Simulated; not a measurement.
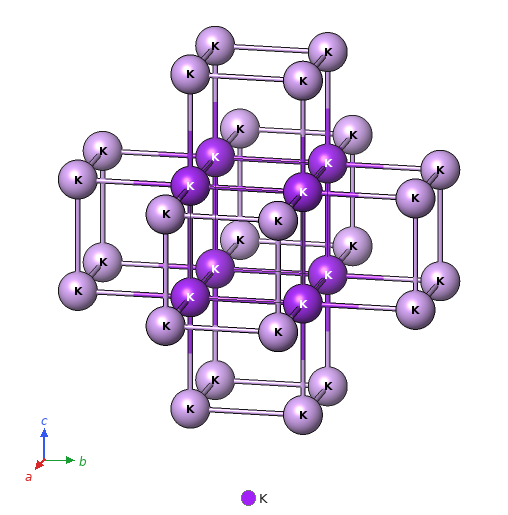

Shown here is a ball-and-stick view of the crystal, taken slightly off an axis. The conventional unit cell is drawn as a box. Atoms of adjacent cells appear where they bond to atoms in the box, in fainter colours.

K, simple cubic (α-Po type), space group Pm-3m (No. 221), a = 4.310 Å, b = 4.310 Å, c = 4.310 Å, α = 90.00°, β = 90.00°, γ = 90.00°. The structure comes from a structure listed in the Materials Project. Earlier steps of the study may have refined or changed the cell and positions. It went into a calculation with the program.

This one geometry was computed with an electronic-structure code (DFT, plane waves, PAW) at three levels of theory: LDA, r2SCAN and PBE.

Q: How does the band gap change with the level of theory?

A: All levels give a metal.

Q: Collect the results in a table.

A:
| level | cutoff (eV) | k-mesh of the run's cell | gap (eV) | pressure (GPa) |
| --- | --- | --- | --- | --- |
| LDA | 420 | 10×10×10 | metal | -0.4 |
| r2SCAN | 500 | 10×10×10 | metal | 0.0 |
| PBE | 420 | 10×10×10 | metal | 0.0 |

Gaps are taken on the k-mesh, the band path or extra points of each run.

Wall time of the runs: LDA single point, 4.6 s; PBE single point, 4.8 s; r2SCAN single point, 8.2 s. They ran on one thread of Intel Xeon 6975P-C (Granite Rapids). This isn't a like-for-like benchmark. The hosts were shared, so the times are rough. The program was a development build.
